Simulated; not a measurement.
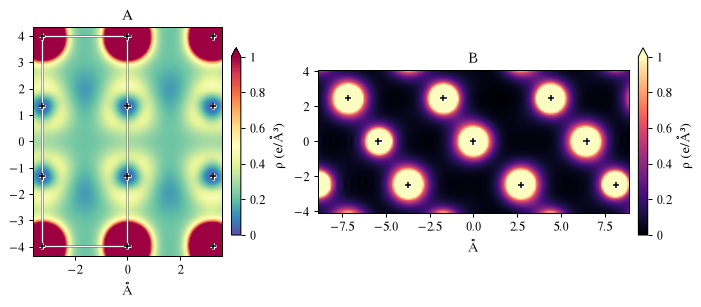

The valence electron density of 2 systems, each on a plane through atoms (crosses mark nuclei in the plane).

Theory: Kohn-Sham DFT of a periodic cell, LDA, built-in PAW.

System 1: Si$_{2}$Mo, the (100) plane of the conventional cell. Space group I4/mmm; not relaxed (largest force 0.4 eV/Å); computed pressure about −13 GPa in this cell.

```yaml
crystal:
  lattice:
    - [3.24211, 0.00000, 0.00000]
    - [0.00000, 3.24211, 0.00000]
    - [0.00000, 0.00000, 7.96445]
  atoms:
    - { symbol: Mo, position: [0.00000, 0.00000, 0.00000] }
    - { symbol: Mo, position: [0.50000, 0.50000, 0.50000] }
    - { symbol: Si, position: [0.00000, 0.00000, 0.66700] }
    - { symbol: Si, position: [0.50000, 0.50000, 0.16700] }
    - { symbol: Si, position: [0.00000, 0.00000, 0.33300] }
    - { symbol: Si, position: [0.50000, 0.50000, 0.83300] }
```

System 2: Ge$_{2}$Sb$_{2}$Te$_{5}$, the (110) plane of the conventional cell. Space group P-3m1; a cell that goes back to a database of computed crystals (as listed there, or changed since), not necessarily the ambient phase; computed pressure about −3 GPa in this cell.

```
Te Sb Ge
1.0
     4.29406    0.00000    0.00000
    -2.14703    3.71877    0.00000
     0.00000    0.00000   17.10135
Te Sb Ge
5 2 2
Direct
  0.66667 0.33333 0.41989
  0.33333 0.66667 0.58011
  0.33333 0.66667 0.20154
  0.66667 0.33333 0.79846
  0.00000 0.00000 0.00000
  0.00000 0.00000 0.32007
  0.00000 0.00000 0.67993
  0.66667 0.33333 0.10290
  0.33333 0.66667 0.89710
```

> Match each panel to its system.

Panel A is system 1, Si$_{2}$Mo: the plane holds Mo and Si. Si–Mo (2.65 Å): ρ at the midpoint is about 0.38 e/Å³. Panel B is system 2, Ge$_{2}$Sb$_{2}$Te$_{5}$: the plane holds Te, Sb and Ge. Ge–Te (3.00 Å): the density is about 0.25 e/Å³ at the midpoint.

Wall-clock times: LDA single point (3 atoms), 4.4 s on 2 threads of Arm Neoverse V1; LDA band structure (9 atoms), 44 s on 4 threads of Arm Neoverse N1. Launch command of the longer: `dft run input.yaml --threads 4 --pin off --max-ram 11264MiB --backend cpu --events-out ev --progress --plain --runs-dir out`. This isn't a like-for-like benchmark. The hosts were shared, so the times are rough. The program was a development build.
